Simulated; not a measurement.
The input:

```yaml
crystal:
  lattice:
    - [-2.7201121709, 2.7201121709, 5.9699255756]
    - [2.7201121709, -2.7201121709, 5.9699255756]
    - [2.7201121709, 2.7201121709, -5.9699255756]
  atoms:
    - { symbol: W, position: [0.5, 0.5, 0.0] }
    - { symbol: W, position: [0.25, 0.75, 0.5] }
    - { symbol: Sr, position: [0.0, 0.0, 0.0] }
    - { symbol: Sr, position: [0.75, 0.25, 0.5] }
    - { symbol: O, position: [0.30915709, 0.43142622, 0.40660193] }
    - { symbol: O, position: [0.18142622, 0.27482429, 0.62226913] }
    - { symbol: O, position: [0.65255516, 0.55915709, 0.37773087] }
    - { symbol: O, position: [0.02482429, 0.90255516, 0.59339807] }
    - { symbol: O, position: [0.72517571, 0.34744484, 0.90660193] }
    - { symbol: O, position: [0.09744484, 0.69084291, 0.12226913] }
    - { symbol: O, position: [0.56857378, 0.97517571, 0.87773087] }
    - { symbol: O, position: [0.44084291, 0.81857378, 0.09339807] }
hamiltonian:
  xc: r2scan
  pseudopotentials: { kind: paw }
kpoints:
  mp_grid: { grid: [7, 7, 7] }
  band_path:
    path:
      - [[0.0, 0.0, 0.0], [0.0, 0.0, 0.5], [-0.1038020182, 0.1038020182, 0.5], [-0.3019010091, 0.3019010091, 0.3019010091], [0.0, 0.0, 0.0], [0.5, 0.5, -0.5], [0.3019010091, 0.6980989909, -0.3019010091], [0.0, 0.5, 0.0], [0.25, 0.25, 0.25], [0.5, 0.5, -0.1038020182], [0.5, 0.5, -0.5]]
      - [[0.0, 0.0, 0.5], [0.25, 0.25, 0.25]]
    npoints: 10
scf:
  occupations: { method: fermi_dirac, width: 0.05 }
  n_extra_bands: 30
output:
  forces: true
  stress: true
  eigenvalues: true
  fatbands: true
```

System: SrWO₄, space group I4_1/a, 12 atoms in the primitive cell.

r2SCAN, built-in PAW, no spin polarisation, no spin-orbit coupling, 7×7×7 k mesh, 500 eV cutoff, Fermi-Dirac smearing of 0.05 eV.

What will the band structure look like? The path is Γ–X–Y–Σ–Γ–Z–Σ1–N–P–Y1–Z|X–P.

An insulator. The gap along this path is 4.86 eV and direct: both edges lie at Γ. At Z the top valence band lies only 0.08 eV lower. Two bands meet at the valence-band top at Γ: it is doubly degenerate (spin aside). The top valence band spans 0.4 eV and the lowest conduction band 0.3 eV. The direct gaps are 5.31 eV at Y, 5.31 eV at Y1 and 4.86 eV at Γ.

Spin-orbit coupling is left out, which matters for W. The PAW data sets were made with another functional. LDA, GGA and most meta-GGA functionals understate gaps. The cell is a database's computed one. In reduced coordinates of the cell that was run, X is (0, 0, 0.5), Y is (−0.104, 0.104, 0.5), Σ is (−0.302, 0.302, 0.302), Z is (0.5, 0.5, −0.5), Σ1 is (0.302, 0.698, −0.302), N is (0, 0.5, 0), P is (0.25, 0.25, 0.25) and Y1 is (0.5, 0.5, −0.104).

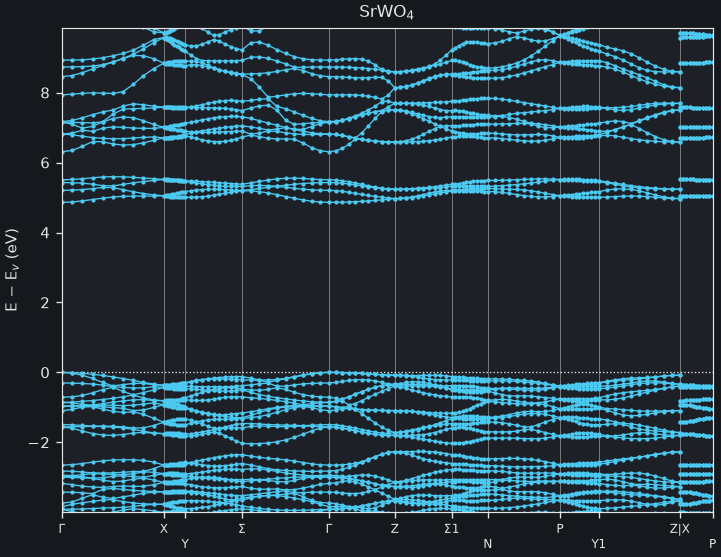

Band structure. Energies are counted from the top of the valence band.

The r2SCAN band structure behind this (12 atoms in its input) took 49 s of wall time on 4 threads of Intel Xeon Platinum 8259CL (Skylake/Cascade Lake), with a peak memory of 1.7 GiB. Launch command: `dft run input.yaml --threads 4 --pin off --max-ram 11264MiB --backend cpu --events-out ev --progress --plain --runs-dir out`. The host was shared with other jobs. The program was a development build.
